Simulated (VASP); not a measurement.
# Geometry relaxation of GaHO₂ (part 1 of 4)

GaHO₂ (Pmn2₁, 8 atoms in the cell), computed with Kohn-Sham DFT of a periodic cell, LDA, VASP PAW LDA potentials, gw, light (VASP 6.6.1).

The structure derives from a Materials Project entry. The run did not end well.

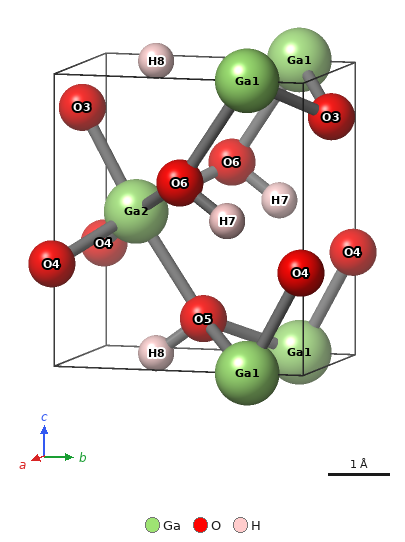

*The structure as given in the input (ball-and-stick view of the cell of the calculation, seen slightly off an axis; atoms are numbered from 1 in the order of the input).*

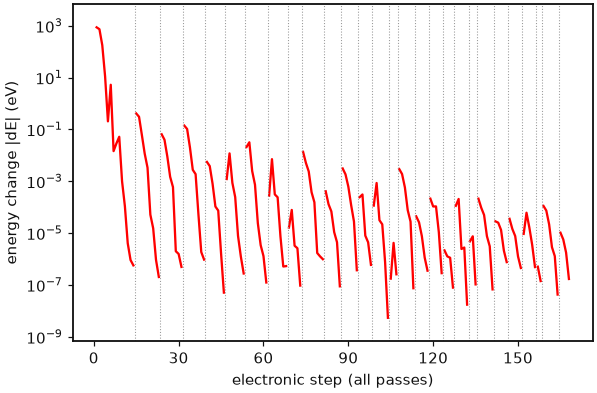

*Convergence of the self-consistent field: energy change |dE| against the electronic step. Each stretch between dotted lines is the SCF of one geometry step of a relaxation.*

The 28 ionic steps take 2 to 14 electronic steps each. The density is held fixed in the first few steps, and dE rises again when its update begins.

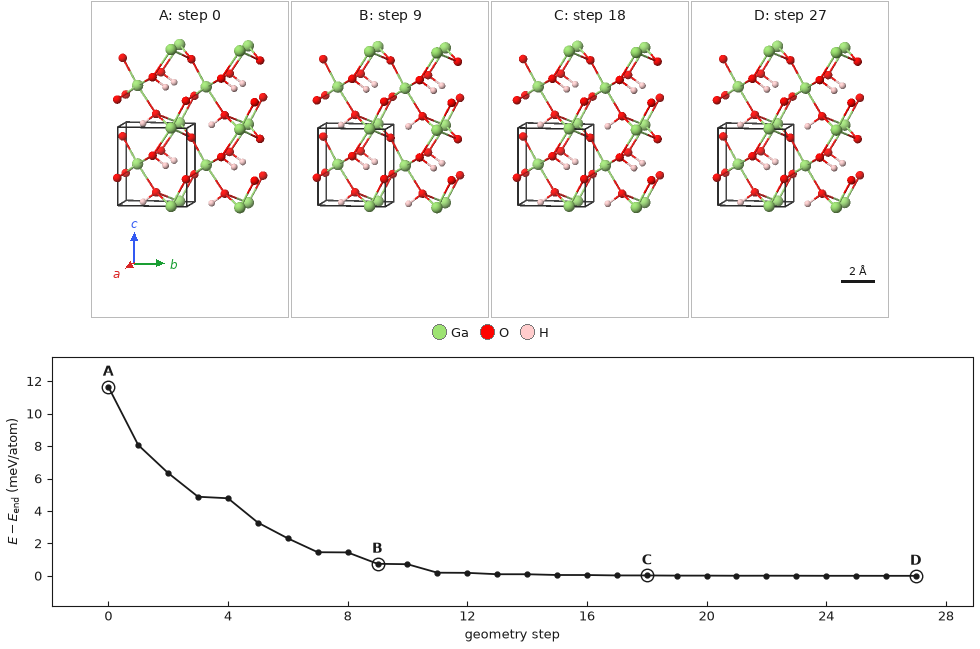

*Frames of the relaxation (ball-and-stick view of the cell of the calculation, repeated 1 × 2 × 2, seen slightly off an axis) above the curves, on which the letters mark them (steps are counted from 0).*

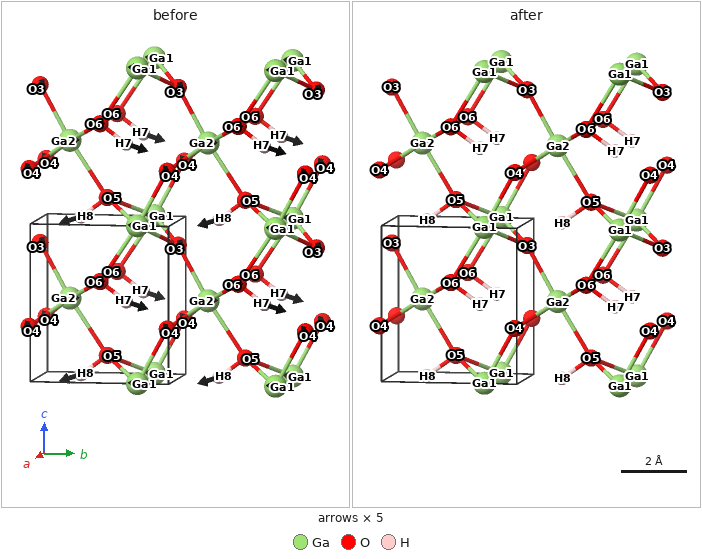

*Before (left) and after (right) the relaxation, at one scale (ball-and-stick view of the cell of the calculation, repeated 1 × 2 × 2, seen slightly off an axis). The black arrows give the displacements (without the part carried along by the change of the cell), magnified 5 times.*

The run was cut off at its time limit before the relaxation converged, so the last structure is only a point on the way. The largest moves relative to the cell, 0.15 Å, are those of H7 and H8. Largest moves by element: H 0.15 Å, Ga 0.06 Å, O 0.04 Å. The drawn cell changes as follows: a 2.965 → 2.941 Å (−0.8 %), b 4.334 → 4.245 Å (−2.0 %), c 4.900 → 4.839 Å (−1.2 %); the volume changes by −4.0 %. Among the contacts that change: O5–H8 1.024 → 1.120 Å, Ga1–O6 2.110 → 2.029 Å, Ga1–O5 2.038 → 1.994 Å, Ga1–O4 1.949 → 1.967 Å. Among the angles that change: O3–Ga2–O5 175.0° → 177.7°, O5–Ga2–O6 87.3° → 89.5°, O3–Ga2–O4 94.8° → 92.6°. The space group stays Pmn2_1 (No. 31). The energy falls by 11.7 meV per atom in 27 geometry steps. The largest force component goes from 0.56 to 0.0071 eV/Å. (Atoms are counted from 1 in the order of the input.)

The input that produced these results follows, with the program's output.

INCAR:
```
SYSTEM = GaHO2
  PREC = Accurate
  ENCUT = 630
  EDIFF = 1E-6
  ISMEAR = -5
  SIGMA = 0.05
  LREAL = .FALSE.
  LASPH = .TRUE.
  NELM = 60
  ALGO = Normal
  ISIF = 3
  LWAVE = .FALSE.
  LCHARG = .FALSE.
  GGA = CA
  IBRION = 2
  NSW = 60
  EDIFFG = -0.005
```

KPOINTS:
```
Automatic mesh
0
G
  9 6 6
  0 0 0
```

POSCAR:
```
GaHO2
2.9647
    0.999984170405      0.000000000000      0.000000000000
    0.000000000000      1.461718076028      0.000000000000
    0.000000000000      0.000000000000      1.652804482747
Ga O H
2 4 2
Direct
    0.0000000000      0.7752454800      0.0012510600
    0.5000000000      0.2247545200      0.5012510600
    0.5000000000      0.0088000100      0.8502560500
    0.0000000000      0.9911999900      0.3502560500
    0.5000000000      0.4950440100      0.1430453400
    0.0000000000      0.5049559900      0.6430453400
    0.0000000000      0.6949349600      0.5187475500
    0.5000000000      0.3050650400      0.0187475500
```

Launched with:
```bash
cat potpaw_LDA.64/Ga_d_GW/POTCAR potpaw_LDA.64/O_GW/POTCAR potpaw_LDA.64/H_GW/POTCAR > POTCAR
mpirun -np 1 vasp_std > vasp.out
```

OSZICAR:
```
N       E                     dE             d eps       ncg     rms          rms(c)
DAV:   1     0.867295809055E+03    0.86730E+03   -0.30316E+04  5030   0.330E+03
DAV:   2     0.133184735869E+03   -0.73411E+03   -0.70919E+03  5077   0.933E+02
DAV:   3    -0.445000566824E+02   -0.17768E+03   -0.17529E+03  6570   0.418E+02
DAV:   4    -0.556005405442E+02   -0.11100E+02   -0.11058E+02  7664   0.141E+02
DAV:   5    -0.558051888852E+02   -0.20465E+00   -0.20454E+00  7563   0.200E+01    0.179E+01
DAV:   6    -0.505269946069E+02    0.52782E+01   -0.19727E+01  8544   0.865E+01    0.800E+00
DAV:   7    -0.505415585501E+02   -0.14564E-01   -0.19834E+00  7831   0.210E+01    0.619E+00
DAV:   8    -0.505128164809E+02    0.28742E-01   -0.55896E-01  7385   0.109E+01    0.280E+00
DAV:   9    -0.504607861646E+02    0.52030E-01   -0.22184E-01  7971   0.731E+00    0.182E-01
DAV:  10    -0.504617813046E+02   -0.99514E-03   -0.13012E-02  7231   0.130E+00    0.189E-01
DAV:  11    -0.504616731796E+02    0.10812E-03   -0.10731E-03  8081   0.427E-01    0.281E-02
DAV:  12    -0.504616691060E+02    0.40736E-05   -0.11022E-04  7210   0.173E-01    0.990E-03
DAV:  13    -0.504616700192E+02   -0.91312E-06   -0.23931E-05  7818   0.565E-02    0.619E-03
DAV:  14    -0.504616694507E+02    0.56848E-06   -0.44491E-06  5419   0.370E-02
   1 F= -.50461669E+02 E0= -.50461669E+02  d E =-.504617E+02
       N       E                     dE             d eps       ncg     rms          rms(c)
DAV:   1    -0.508742488664E+02   -0.41258E+00   -0.27644E+01  7280   0.878E+01    0.490E+00
DAV:   2    -0.505667416198E+02    0.30751E+00   -0.17607E+00  8015   0.277E+01    0.170E+00
DAV:   3    -0.505055463997E+02    0.61195E-01   -0.16700E-01  8496   0.547E+00    0.619E-01
DAV:   4    -0.504938358498E+02    0.11711E-01   -0.16062E-02  8239   0.172E+00    0.333E-01
DAV:   5    -0.504904915455E+02    0.33443E-02   -0.34067E-03  7910   0.774E-01    0.116E-01
DAV:   6    -0.504904399318E+02    0.51614E-04   -0.47966E-04  6496   0.328E-01    0.584E-02
DAV:   7    -0.504904245955E+02    0.15336E-04   -0.65016E-05  8641   0.127E-01    0.205E-02
DAV:   8    -0.504904236642E+02    0.93137E-06   -0.22313E-05  7606   0.609E-02    0.819E-03
DAV:   9    -0.504904234613E+02    0.20288E-06   -0.83199E-07  4104   0.235E-02
   2 F= -.50490423E+02 E0= -.50490423E+02  d E =-.287540E-01
       N       E                     dE             d eps       ncg     rms          rms(c)
DAV:   1    -0.505552591531E+02   -0.64835E-01   -0.39715E+00  7187   0.354E+01    0.180E+00
DAV:   2    -0.505153129578E+02    0.39946E-01   -0.23953E-01  7990   0.102E+01    0.645E-01
DAV:   3    -0.505063096651E+02    0.90033E-02   -0.24612E-02  8624   0.213E+00    0.222E-01
DAV:   4    -0.505048216533E+02    0.14880E-02   -0.20367E-03  8247   0.613E-01    0.128E-01
DAV:   5    -0.505042259363E+02    0.59572E-03   -0.45493E-04  8444   0.315E-01    0.358E-02
DAV:   6    -0.505042239366E+02    0.19996E-05   -0.97646E-05  6658   0.160E-01    0.255E-02
DAV:   7    -0.505042223675E+02    0.15691E-05   -0.67164E-06  6394   0.581E-02    0.682E-03
DAV:   8    -0.505042218717E+02    0.49581E-06   -0.73892E-06  7304   0.438E-02
   3 F= -.50504222E+02 E0= -.50504222E+02  d E =-.425524E-01
       N       E                     dE             d eps       ncg     rms          rms(c)
DAV:   1    -0.506447083200E+02   -0.14049E+00   -0.88745E+00  7496   0.520E+01    0.265E+00
DAV:   2    -0.505408486078E+02    0.10386E+00   -0.60188E-01  7840   0.170E+01    0.969E-01
DAV:   3    -0.505206163560E+02    0.20232E-01   -0.73443E-02  8370   0.323E+00    0.347E-01
DAV:   4    -0.505178508163E+02    0.27655E-02   -0.50118E-03  7851   0.947E-01    0.234E-01
DAV:   5    -0.505159705125E+02    0.18803E-02   -0.10640E-03  9036   0.686E-01    0.672E-02
DAV:   6    -0.505159174736E+02    0.53039E-04   -0.49297E-04  7499   0.367E-01    0.346E-02
DAV:   7    -0.505159193350E+02   -0.18614E-05   -0.11795E-05  7118   0.518E-02    0.139E-02
DAV:   8    -0.505159183861E+02    0.94897E-06   -0.68120E-06  6723   0.468E-02
   4 F= -.50515918E+02 E0= -.50515918E+02  d E =-.116965E-01
       N       E                     dE             d eps       ncg     rms          rms(c)
DAV:   1    -0.505214925532E+02   -0.55732E-02   -0.35089E-01  7487   0.107E+01    0.517E-01
DAV:   2    -0.505176438287E+02    0.38487E-02   -0.22461E-02  7656   0.333E+00    0.191E-01
DAV:   3    -0.505168434596E+02    0.80037E-03   -0.28954E-03  8355   0.640E-01    0.667E-02
DAV:   4    -0.505167375631E+02    0.10590E-03   -0.19404E-04  7850   0.187E-01    0.444E-02
DAV:   5    -0.505166636670E+02    0.73896E-04   -0.45706E-05  9249   0.138E-01    0.120E-02
DAV:   6    -0.505166620020E+02    0.16651E-05   -0.18248E-05  7092   0.712E-02    0.676E-03
DAV:   7    -0.505166620525E+02   -0.50554E-07   -0.35695E-07  3992   0.122E-02
   5 F= -.50516662E+02 E0= -.50516662E+02  d E =-.124402E-01
       N       E                     dE             d eps       ncg     rms          rms(c)
DAV:   1    -0.505178815483E+02   -0.12195E-02   -0.42487E+00  5552   0.173E+01    0.448E-01
DAV:   2    -0.505297711853E+02   -0.11890E-01   -0.14614E-01  7344   0.417E+00    0.242E-01
DAV:   3    -0.505289038847E+02    0.86730E-03   -0.42496E-03  7978   0.859E-01    0.118E-01
DAV:   4    -0.505286591018E+02    0.24478E-03   -0.10087E-03  7496   0.328E-01    0.199E-02
DAV:   5    -0.505286668993E+02   -0.77975E-05   -0.18326E-04  6914   0.202E-01    0.123E-02
DAV:   6    -0.505286656599E+02    0.12394E-05   -0.67347E-06  6568   0.385E-02    0.516E-03
DAV:   7    -0.505286653837E+02    0.27620E-06   -0.10710E-06  4083   0.214E-02
   6 F= -.50528665E+02 E0= -.50528665E+02  d E =-.120033E-01
       N       E                     dE             d eps       ncg     rms          rms(c)
DAV:   1    -0.505077673454E+02    0.20898E-01   -0.11821E+01  5688   0.289E+01    0.750E-01
DAV:   2    -0.505396443031E+02   -0.31877E-01   -0.39526E-01  7272   0.696E+00    0.406E-01
DAV:   3    -0.505371515384E+02    0.24928E-02   -0.11654E-02  7986   0.151E+00    0.202E-01
DAV:   4    -0.505364171341E+02    0.73440E-03   -0.29706E-03  7584   0.564E-01    0.344E-02
DAV:   5    -0.505364414624E+02   -0.24328E-04   -0.55751E-04  7200   0.359E-01    0.217E-02
DAV:   6    -0.505364380161E+02    0.34462E-05   -0.19465E-05  7944   0.731E-02    0.105E-02
DAV:   7    -0.505364367174E+02    0.12987E-05   -0.60700E-06  6263   0.453E-02    0.185E-03
DAV:   8    -0.505364368416E+02   -0.12419E-06   -0.17563E-06  4615   0.188E-02
   7 F= -.50536437E+02 E0= -.50536437E+02  d E =-.197748E-01
       N       E                     dE             d eps       ncg     rms          rms(c)
DAV:   1    -0.505367151965E+02   -0.27848E-03   -0.16416E+00  4988   0.105E+01    0.319E-01
DAV:   2    -0.505438381528E+02   -0.71230E-02   -0.87708E-02  7032   0.309E+00    0.200E-01
DAV:   3    -0.505435268144E+02    0.31134E-03   -0.25616E-03  7478   0.729E-01    0.119E-01
DAV:   4    -0.505432858814E+02    0.24093E-03   -0.80092E-04  6824   0.278E-01    0.303E-02
DAV:   5    -0.505432784267E+02    0.74546E-05   -0.21863E-04  7882   0.257E-01    0.147E-02
DAV:   6    -0.505432779129E+02    0.51387E-06   -0.30401E-05  7444   0.829E-02    0.898E-03
DAV:   7    -0.505432773803E+02    0.53255E-06   -0.97113E-06  6606   0.415E-02
   8 F= -.50543277E+02 E0= -.50543277E+02  d E =-.684054E-02
       N       E                     dE             d eps       ncg     rms          rms(c)
DAV:   1    -0.505432943428E+02   -0.16430E-04   -0.18819E-02  5065   0.112E+00    0.337E-02
DAV:   2    -0.505433726296E+02   -0.78287E-04   -0.96329E-04  6824   0.321E-01    0.207E-02
DAV:   3    -0.505433693727E+02    0.32569E-05   -0.30798E-05  7620   0.749E-02    0.120E-02
DAV:   4    -0.505433667672E+02    0.26055E-05   -0.74482E-06  6120   0.268E-02    0.271E-03
DAV:   5    -0.505433666728E+02    0.94421E-07   -0.13360E-06  4097   0.234E-02
   9 F= -.50543367E+02 E0= -.50543367E+02  d E =-.692983E-02
       N       E                     dE             d eps       ncg     rms          rms(c)
DAV:   1    -0.505570135073E+02   -0.13647E-01   -0.35013E+00  7440   0.218E+01    0.853E-01
DAV:   2    -0.505519067366E+02    0.51068E-02   -0.11177E-01  8064   0.657E+00    0.334E-01
DAV:   3    -0.505495225142E+02    0.23842E-02   -0.75468E-03  7702   0.103E+00    0.120E-01
DAV:   4    -0.505491437432E+02    0.37877E-03   -0.50602E-04  8209   0.329E-01    0.676E-02
DAV:   5    -0.505489892108E+02    0.15453E-03   -0.18016E-04  9479   0.235E-01    0.235E-02
DAV:   6    -0.505489909195E+02   -0.17087E-05   -0.39275E-05  6693   0.978E-02    0.237E-02
DAV:   7    -0.505489896544E+02    0.12651E-05   -0.32884E-06  5204   0.504E-02    0.110E-02
DAV:   8    -0.505489886712E+02    0.98319E-06   -0.47534E-06  5783   0.343E-02
  10 F= -.50548989E+02 E0= -.50548989E+02  d E =-.562200E-02
       N       E                     dE             d eps       ncg     rms          rms(c)
DAV:   1    -0.505494004027E+02   -0.41075E-03   -0.10000E-01  7447   0.377E+00    0.142E-01
DAV:   2    -0.505492702672E+02    0.13014E-03   -0.31763E-03  8032   0.112E+00    0.568E-02
DAV:   3    -0.505492016728E+02    0.68594E-04   -0.21568E-04  7484   0.177E-01    0.202E-02
DAV:   4    -0.505491907949E+02    0.10878E-04   -0.14910E-05  8193   0.592E-02    0.111E-02
DAV:   5    -0.505491863672E+02    0.44277E-05   -0.43993E-06  5940   0.417E-02    0.368E-03
DAV:   6    -0.505491864556E+02   -0.88447E-07   -0.17146E-06  4186   0.223E-02
  11 F= -.50549186E+02 E0= -.50549186E+02  d E =-.581978E-02
       N       E                     dE             d eps       ncg     rms          rms(c)
DAV:   1    -0.505522972800E+02   -0.31109E-02   -0.58696E+00  7125   0.204E+01    0.447E-01
DAV:   2    -0.505541450721E+02   -0.18478E-02   -0.53066E-02  7930   0.398E+00    0.180E-01
DAV:   3    -0.505535233195E+02    0.62175E-03   -0.23572E-03  7987   0.622E-01    0.718E-02
DAV:   4    -0.505534037931E+02    0.11953E-03   -0.17755E-04  8891   0.249E-01    0.334E-02
DAV:   5    -0.505533760152E+02    0.27778E-04   -0.58341E-05  8457   0.116E-01    0.123E-02
DAV:   6    -0.505533763841E+02   -0.36892E-06   -0.96787E-06  6843   0.567E-02
  12 F= -.50553376E+02 E0= -.50553376E+02  d E =-.418993E-02
       N       E                     dE             d eps       ncg     rms          rms(c)
DAV:   1    -0.505531328490E+02    0.24317E-03   -0.13087E-01  5780   0.294E+00    0.656E-02
DAV:   2    -0.505534418392E+02   -0.30899E-03   -0.38823E-03  6683   0.742E-01    0.278E-02
DAV:   3    -0.505534498278E+02   -0.79886E-05   -0.28298E-04  7981   0.192E-01    0.130E-02
DAV:   4    -0.505534454179E+02    0.44099E-05   -0.10724E-05  7905   0.433E-02    0.515E-03
DAV:   5    -0.505534448238E+02    0.59410E-06   -0.12127E-06  4120   0.197E-02
  13 F= -.50553445E+02 E0= -.50553445E+02  d E =-.425837E-02
       N       E                     dE             d eps       ncg     rms          rms(c)
DAV:   1    -0.505533301648E+02    0.11525E-03   -0.30414E-01  5122   0.473E+00    0.113E-01
DAV:   2    -0.505541873968E+02   -0.85723E-03   -0.11165E-02  7552   0.119E+00    0.656E-02
DAV:   3    -0.505541559446E+02    0.31452E-04   -0.38116E-04  7897   0.288E-01    0.361E-02
DAV:   4    -0.505541341525E+02    0.21792E-04   -0.68259E-05  7880   0.884E-02    0.901E-03
DAV:   5    -0.505541333904E+02    0.76207E-06   -0.16837E-05  7653   0.714E-02    0.485E-03
DAV:   6    -0.505541333850E+02    0.53933E-08   -0.26520E-06  5021   0.239E-02
  14 F= -.50554133E+02 E0= -.50554133E+02  d E =-.688561E-03
       N       E                     dE             d eps       ncg     rms          rms(c)
DAV:   1    -0.505541332150E+02    0.17543E-06   -0.14233E-03  5317   0.326E-01    0.754E-03
DAV:   2    -0.505541374110E+02   -0.41961E-05   -0.53647E-05  7568   0.838E-02    0.478E-03
DAV:   3    -0.505541371533E+02    0.25774E-06   -0.13234E-06  4125   0.210E-02
  15 F= -.50554137E+02 E0= -.50554137E+02  d E =-.692329E-03
       N       E                     dE             d eps       ncg     rms          rms(c)
DAV:   1    -0.505570938306E+02   -0.29564E-02   -0.29682E-01  7391   0.806E+00    0.390E-01
DAV:   2    -0.505551943439E+02    0.18995E-02   -0.14749E-02  7560   0.266E+00    0.168E-01
DAV:   3    -0.505546155690E+02    0.57877E-03   -0.17046E-03  7980   0.479E-01    0.588E-02
DAV:   4    -0.505545386733E+02    0.76896E-04   -0.13965E-04  8090   0.170E-01    0.311E-02
DAV:   5    -0.505545109881E+02    0.27685E-04   -0.33545E-05  8306   0.942E-02    0.105E-02
DAV:   6    -0.505545110628E+02   -0.74714E-07   -0.74142E-06  6165   0.453E-02
  16 F= -.50554511E+02 E0= -.50554511E+02  d E =-.373910E-03
       N       E                     dE             d eps       ncg     rms          rms(c)
DAV:   1    -0.505545552812E+02   -0.44293E-04   -0.39801E-03  7415   0.951E-01    0.451E-02
DAV:   2    -0.505545292640E+02    0.26017E-04   -0.20506E-04  7536   0.315E-01    0.195E-02
DAV:   3    -0.505545216602E+02    0.76038E-05   -0.23648E-05  7971   0.560E-02    0.680E-03
DAV:   4    -0.505545205257E+02    0.11345E-05   -0.11316E-06  4020   0.199E-02    0.356E-03
DAV:   5    -0.505545201714E+02    0.35432E-06   -0.12549E-06  2986   0.148E-02
```

Run time: the LDA cell relaxation behind this (8 atoms in its input) was stopped at its time limit after 55 min of wall time on one MPI rank of AMD EPYC 7R43 (Zen 3). The host was shared with other jobs.
